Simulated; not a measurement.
## Run report: C₂₄Cl, single-point calculation (part 2 of 2)

C₂₄Cl (slab, 25 atoms in the cell); DFT PBE+D3(BJ), scalar-relativistic, plane waves, PAW, PAW set soft_1, spin-polarised; cutoff 420 eV, 6×4×1 k-mesh, Gaussian smearing of 0.05 eV, collinear spins. The structure derives from an entry of the Crystallography Open Database.

## Output, continued
```
Internal energy: -7081.082983 eV  (E = F + TS)
E sigma→0 (E₀):  -7081.087014 eV
Entropy (-TS):   -0.008060 eV (-0.322 meV/atom)
Fermi energy:    -1.997392 eV
Dipole field:    D = -0.085478 V/Å  (p = -0.355386 e·Å, saw-weighted, corrected)
Work function:   Φ+ = 6.7942 eV   Φ− = 4.8943 eV
Levels:          The Fermi level and band energies are counted from a zero that moves with the ramp; work functions are not
--- Per-component energies (eV) ---
  E_band       = -1072.121230
  E_kinetic    = 2234.012534
  E_local      = -51960.753730  (includes V_loc(G=0)·N_el)
  E_nonlocal   = 599.510966
  E_hartree    = 24866.172806
  E_xc         = -1217.710566
  E_vxc        = -1481.339586  (∫ρ·V_xc dr)
  E_paw        = -3058.442537  (= ΣΔE_a)
  E_vpaw       = -188.027625  (= ΣTr[D̂ρ^β])
  E_aug_tail   = 0.000501  (compensation charges beyond the density's cutoff)
  E_efield     = 0.015189  (sawtooth field / dipole correction)
  E_vefield    = -7.873789  (∫n·V_field dr)
  E_ewald      = 21459.077279
  E_disp       = -2.965425  (pairwise vdW)
  E_smearing   = -0.008060  (= −TS)
  E_closure    = 0.000000  (closes the sum)
  Σ components = -7081.091044   (vs F -7081.091044, Δ=0.00e0)
--- Forces (eV/Å), atoms counted from 1 ---
  atom   1  C      0.03284934     0.54963011     2.58464076
  atom   2  C      0.04164657     0.55758971     2.50222188
  atom   3  C     -0.02956233     0.55406840     2.58377554
  atom   4  C     -0.03801461     0.56141707     2.53297333
  atom   5  C     -0.00266313    -0.74971235    -3.47437955
  atom   6  C      0.00943578    -0.78625297    -3.40479100
  atom   7  C     -0.00110121    -0.77761074    -3.61073976
  atom   8  C     -0.00943318    -0.78235403    -3.45839118
  atom   9  C      0.00242191     0.20377959     0.91573739
  atom  10  C     -0.00863137     0.17786186     0.90547393
  atom  11  C      0.00325590     0.24282284     1.09228404
  atom  12  C      0.00546540     0.28011920     1.10233314
  atom  13  C     -0.01523678     0.11068395     0.55765987
  atom  14  C     -0.13625880     0.30058308     0.60325720
  atom  15  C      0.01013472     0.10633209     0.56253366
  atom  16  C      0.16910189     0.27116136     0.57529240
  atom  17  C      0.09236059    -0.06976668    -0.34644518
  atom  18  C      0.11825264    -0.13320141    -0.32271039
  atom  19  C     -0.08822165    -0.07435747    -0.33244141
  atom  20  C     -0.15894699    -0.13372531    -0.13313944
  atom  21  C     -0.00631129    -0.01013430    -0.15202764
  atom  22  C      0.30575112    -0.83963533     1.69779790
  atom  23  C     -0.00152268    -0.03485233    -0.28837429
  atom  24  C     -0.04721890    -0.23224392    -0.06840004
  atom  25  Cl    -0.24755474     0.70774842    -2.62405510
  max |Σ_I F_I| component: 8.61e-5 eV/Å
--- Band table (eV; the first three rows and the last of 28) ---
  k-point 0 ↑: bands = ["-21.2421", "-20.9466", "-19.6268", "-19.3321", "-17.3361", "-17.0486", "-17.0223", "-16.9217", "-16.8532", "-16.8311", "-15.4731", "-15.4212", "-15.2447", "-15.1546", "-15.0086", "-13.5366", "-13.4474", "-13.2928", "-13.1804", "-12.9431", "-12.5521", "-9.9317", "-9.8450", "-9.6194", "-9.3947", "-9.3380", "-8.9433", "-8.5245", "-8.3769", "-8.3230", "-8.2160", "-8.0439", "-7.3698", "-7.2277", "-6.6458", "-6.0178", "-5.9864", "-5.7576", "-4.9899", "-4.9625", "-4.7451", "-4.7153", "-4.5953", "-4.3790", "-4.3326", "-4.2983", "-3.4594", "-3.2614", "-3.1325", "-2.6062", "-1.9591", "-1.8422", "-1.8171", "-1.5491", "-1.4361", "-1.2153", "-1.1231", "-0.7258", "-0.0600", "-0.0568", "0.3633", "0.3687", "0.9878", "1.8817", "2.7361", "3.0699", "3.9367", "4.0769", "4.2412", "4.6056", "5.2828", "5.3629", "5.6650", "5.7286", "5.7928", "5.8558", "6.1933"]
  k-point 1 ↑: bands = ["-21.2083", "-20.9851", "-19.6048", "-19.3565", "-17.3255", "-17.0612", "-17.0383", "-16.9556", "-16.8154", "-16.8150", "-15.4797", "-15.4219", "-15.2517", "-15.1450", "-14.9988", "-13.5426", "-13.4525", "-13.2867", "-13.1754", "-12.9399", "-12.5538", "-9.8452", "-9.7121", "-9.6199", "-9.3951", "-9.3385", "-8.9399", "-8.5230", "-8.4387", "-8.3713", "-8.3287", "-7.9667", "-7.3687", "-7.2289", "-6.8907", "-6.0175", "-5.8498", "-5.7579", "-5.0891", "-4.9993", "-4.9062", "-4.8705", "-4.6108", "-4.3529", "-4.2431", "-4.1913", "-3.4609", "-3.2588", "-3.1294", "-2.5789", "-1.9592", "-1.8443", "-1.8154", "-1.5585", "-1.3883", "-1.1393", "-1.0963", "-0.7344", "-0.0802", "-0.0502", "0.4423", "0.4821", "1.1157", "1.8386", "2.9087", "3.6316", "3.9813", "4.2013", "4.3879", "4.7599", "5.0175", "5.3164", "5.4042", "5.6156", "5.7409", "5.9240", "6.0523"]
  k-point 2 ↑: bands = ["-21.1549", "-21.0432", "-19.5774", "-19.3864", "-17.3141", "-17.0714", "-17.0552", "-16.9767", "-16.8008", "-16.7907", "-15.4860", "-15.4223", "-15.2581", "-15.1359", "-14.9897", "-13.5484", "-13.4574", "-13.2810", "-13.1705", "-12.9367", "-12.5555", "-9.8454", "-9.6204", "-9.3954", "-9.3391", "-9.1682", "-9.0983", "-8.9249", "-8.5158", "-8.3637", "-8.3366", "-7.5576", "-7.3690", "-7.3676", "-7.2301", "-6.0172", "-5.7583", "-5.5896", "-5.3409", "-5.0394", "-5.0183", "-4.9470", "-4.6216", "-4.3519", "-4.1817", "-4.1393", "-3.4625", "-3.2562", "-3.1263", "-2.5416", "-1.9614", "-1.8468", "-1.8138", "-1.5391", "-1.3469", "-1.1008", "-1.0722", "-0.7452", "-0.0568", "-0.0138", "0.5010", "0.5638", "1.2958", "1.7376", "3.2508", "3.6327", "4.3727", "4.6231", "4.8091", "4.8504", "5.1847", "5.2355", "5.3084", "5.3469", "5.4902", "5.5668", "5.9877"]
  k-point 13 ↓: bands = ["-20.1843", "-20.1777", "-19.9432", "-19.9099", "-18.7094", "-18.6974", "-18.4275", "-18.2696", "-16.4959", "-16.4772", "-16.1459", "-16.0300", "-15.4161", "-12.7470", "-12.7187", "-12.4371", "-12.3147", "-11.4812", "-11.4295", "-11.1911", "-11.1701", "-10.9004", "-10.8666", "-10.6089", "-10.5324", "-9.2812", "-9.2563", "-8.9554", "-8.9456", "-8.6893", "-8.6530", "-8.4451", "-8.4439", "-8.3676", "-8.2147", "-7.2392", "-7.2286", "-6.8279", "-6.7993", "-5.8187", "-5.7484", "-4.8291", "-4.6990", "-4.5594", "-4.3845", "-4.3666", "-3.9308", "-3.8535", "-3.7746", "-3.6012", "-3.1650", "-3.0861", "-1.7142", "-1.6596", "-1.6413", "-1.1957", "0.1222", "0.1672", "0.5495", "0.6813", "2.7170", "2.7773", "3.1359", "3.3389", "4.2481", "4.2515", "4.8803", "4.8981", "4.9406", "4.9546", "5.1990", "5.2584", "5.5736", "5.6262", "5.6986", "5.7137", "5.8649"]
--- Löwdin populations: 25 sites ---
  site symbol       q [e]    m [muB]
     0      C      3.9181     1.2194
     1      C      3.9265    -1.1697
     2      C      3.9180     1.2192
     3      C      3.9223    -1.1796
     4      C      3.9891    -0.1244
     5      C      3.9886     0.0974
     6      C      3.9890    -0.1292
     7      C      3.9882     0.1005
     8      C      3.9711     0.1539
     9      C      3.9674    -0.0998
    10      C      3.9707     0.1240
    11      C      3.9695    -0.0851
    12      C      3.9508    -0.0874
    13      C      3.9542    -0.0574
    14      C      3.9501    -0.0873
    15      C      3.9532    -0.0595
    16      C      3.9918     0.0617
    17      C      3.9769     0.0712
    18      C      3.9915     0.0615
    19      C      3.9799     0.0711
    20      C      3.8722    -1.0922
    21      C      3.8650    -0.2622
    22      C      3.8749     0.7018
    23      C      3.8740    -1.0911
    24     Cl      7.2071    -0.0062
  spilling = 0.010097 (of n_electrons = 103.000000)
```

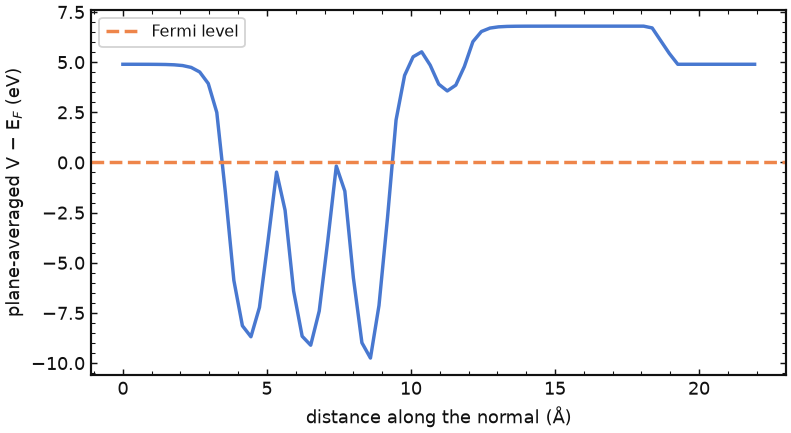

Figure 1. Plane average of the electrostatic potential energy of an electron across the cell, from the Fermi level. The vacuum level lies 6.79 eV above the Fermi level on the upper side and 4.89 eV on the lower.

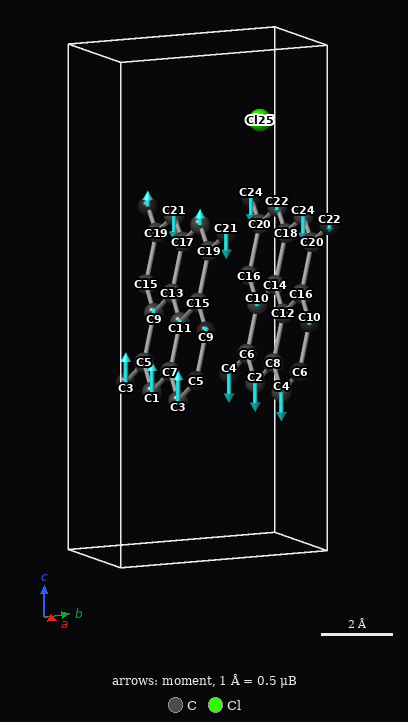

Figure 2. Magnetic moments of the sites as teal arrows (ball-and-stick view of the cell of the calculation, with the vacuum cut short, seen slightly off an axis; neighbours outside the cell are drawn fainter; atoms are numbered from 1 in the order of the input); small moments hardly show. The run is collinear, so the axis drawn is arbitrary. Site moments: C1, C3 (0.43 μB); C4 (−0.42 μB); C2 (−0.41 μB); C24 (−0.37 μB); C21 (−0.36 μB); C23 (0.23 μB); C22 (−0.10 μB), among others. They are counted near the atoms and needn't add up to the moment of the cell.

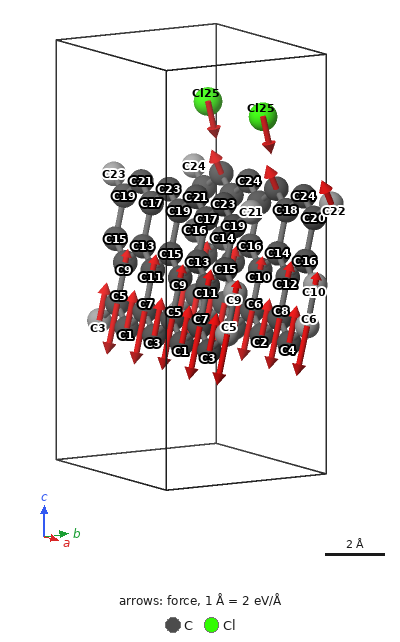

Figure 3. Forces on the atoms as red arrows (ball-and-stick view of the 2 × 1 repeat of the cell, with the vacuum cut short, seen slightly off an axis; neighbours outside the cell are drawn fainter; atoms are numbered from 1 in the order of the input); the smallest are left out. The largest act on C7 (3.69 eV/Å); C5 (3.55 eV/Å); C8 (3.55 eV/Å); C6 (3.49 eV/Å), among others. The geometry is not a stationary point of this energy.

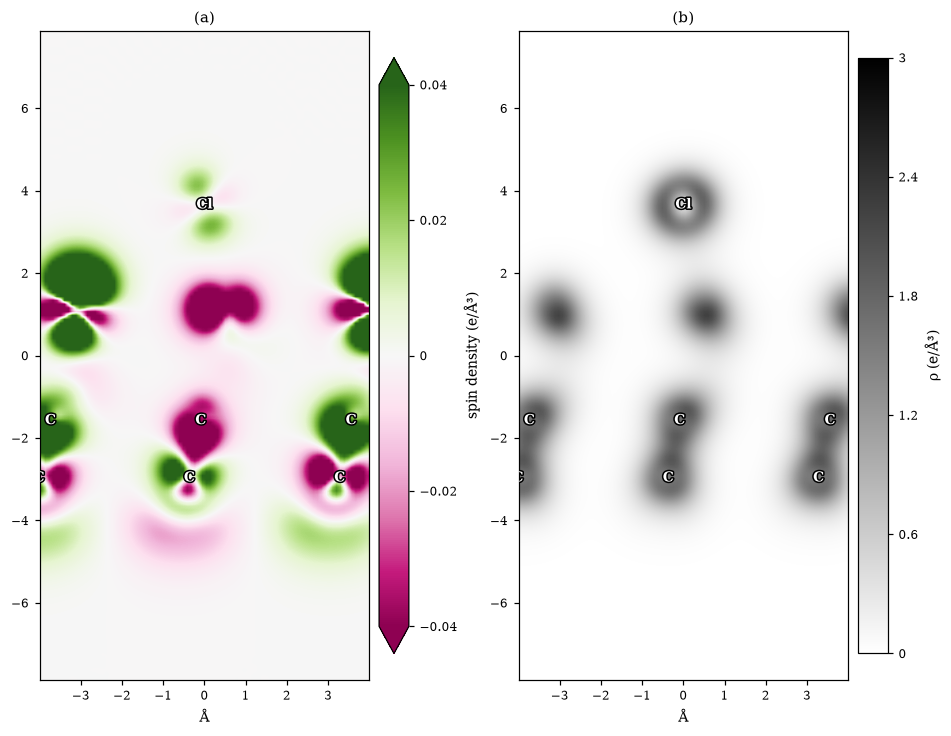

Figure 4. (a) spin density (up minus down); (b) valence electron density on the (11̄0) plane of the calculation cell, a cut from vacuum to vacuum. Atoms in the plane: C and Cl. C–C (1.42 Å): the density is about 2 e/Å³ at the midpoint, a local maximum along the line. The density dies away to nearly zero in the vacuum. The largest spin moments sit on C: +0.4 μB (×2) and −0.4 μB (×4) in one cell of 25 atoms: ferrimagnetic. The cell of the calculation (25 atoms) carries 1.7 μB net. The fields are those of the smooth PAW valence density.

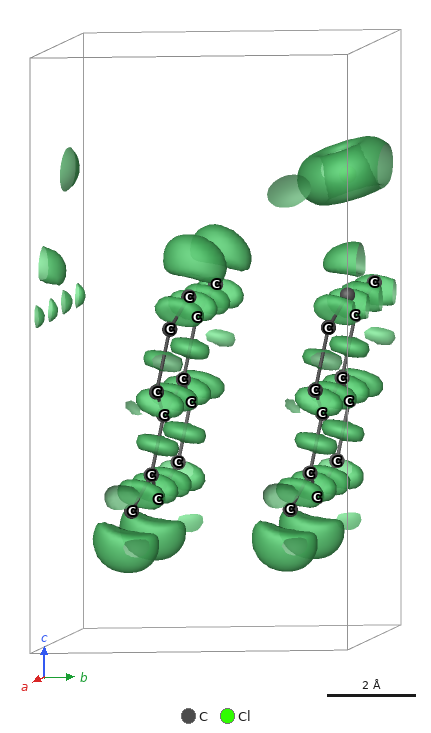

Figure 5. Isosurface of the electron localisation function at 0.85 (green), seen slightly off an axis. Only the valence region is drawn (cores and ρ < 0.01 e/Å³ removed). Sticks mark near contacts. Values along some short contacts: C–C (1.38 Å): the ELF peaks at about 0.90 between the atoms, as expected for localised, shared-pair bonding.

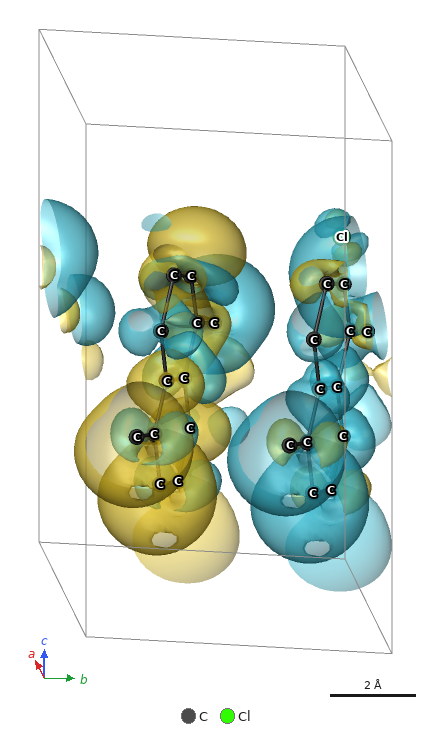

Figure 6. Isosurfaces of the spin density at +0.015 (yellow) and −0.015 e/Å³ (cyan), seen at an oblique angle. Sticks mark near contacts. The largest spin moments sit on C: +0.4 μB (×2) and −0.4 μB (×4) in one cell of 25 atoms: ferrimagnetic. The cell of the calculation (25 atoms) carries 1.7 μB net.

This output came from the following input.

## Input
```yaml
crystal:
  lattice:
    - [4.9299148964, 0.0, 0.0]
    - [-2.4649574482, 6.8655575602, 0.0]
    - [0.0, 0.0, 22.2276614583]
  atoms:
    - { symbol: C, position: [0.4018120009, 0.3036240018, 0.179955953] }
    - { symbol: C, position: [0.4018120009, 0.8036240018, 0.179955953] }
    - { symbol: C, position: [0.9018120009, 0.3036240018, 0.179955953] }
    - { symbol: C, position: [0.9018120009, 0.8036240018, 0.179955953] }
    - { symbol: C, position: [0.1626401228, 0.3252802456, 0.2112622661] }
    - { symbol: C, position: [0.1626401228, 0.8252802456, 0.2112622661] }
    - { symbol: C, position: [0.6626401228, 0.3252802456, 0.2112622661] }
    - { symbol: C, position: [0.6626401228, 0.8252802456, 0.2112622661] }
    - { symbol: C, position: [0.1840380628, 0.3680761257, 0.2739087028] }
    - { symbol: C, position: [0.1840380628, 0.8680761256, 0.2739087028] }
    - { symbol: C, position: [0.6840380628, 0.3680761257, 0.2739087028] }
    - { symbol: C, position: [0.6840380628, 0.8680761256, 0.2739087028] }
    - { symbol: C, position: [0.444737235, 0.3894666462, 0.304421077] }
    - { symbol: C, position: [0.444737235, 0.8894666462, 0.304421077] }
    - { symbol: C, position: [0.944737235, 0.3894666462, 0.304421077] }
    - { symbol: C, position: [0.944737235, 0.8894666462, 0.304421077] }
    - { symbol: C, position: [0.4674579781, 0.4348943653, 0.3699089481] }
    - { symbol: C, position: [0.4674579781, 0.9348943653, 0.3699089481] }
    - { symbol: C, position: [0.9674579781, 0.4348943653, 0.3699089481] }
    - { symbol: C, position: [0.9674579781, 0.9348943653, 0.3699089481] }
    - { symbol: C, position: [0.2271533363, 0.4542695608, 0.3971475576] }
    - { symbol: C, position: [0.2271533363, 0.9542695608, 0.3971475576] }
    - { symbol: C, position: [0.7271533363, 0.4542695608, 0.3971475576] }
    - { symbol: C, position: [0.7271533363, 0.9542695608, 0.3971475576] }
    - { symbol: Cl, position: [0.2271533363, 0.8709362275, 0.5096200282], spin: 1.0 }
basis:
  ecutwfc: 420
kpoints:
  mp_grid: { grid: [6, 4, 1] }
hamiltonian:
  xc: pbe
  pseudopotentials: { kind: paw, paw: { folder: soft_1 } }
  dispersion: d3bj
scf:
  occupations: { method: gaussian, width: 0.05 }
output:
  forces: true
  eigenvalues: true
  populations: true
  write_density: true
  write_potential: true
  elf: true
  volumetric_format: npy
magnetization:
  spin_polarized: true
efield:
  axis: 3
  dipole_correction: true
  ramp_width: 0.04
```

Launch command:
```bash
dft run input.yaml --threads 4 --pin off --max-ram 12288MiB --backend cpu --events-out ev --progress --plain --runs-dir out
```

## Results in brief

- outcome: converged
- electrons treated: 103
- free energy: −7081.0910 eV
- work function, top face: 6.79 eV
- work function, bottom face: 4.89 eV
- Fermi energy: −1.997 eV
- gap on the k-point mesh: none (metallic)
- net moment of the cell: −1.67 μB
- integrated absolute moment: 8.79 μB
- work function (upper face): 6.79 eV
- largest force (length of the vector): 3.694 eV/Å
- hardware: 4 threads of Arm Neoverse V2, 24 GiB of memory available, shared host
- wall time: 1.7 min (CPU time 6.6 min)
- peak memory: 2.1 GiB

## Remarks

The program warns: the exchange-correlation potential is rough where the density is thin.
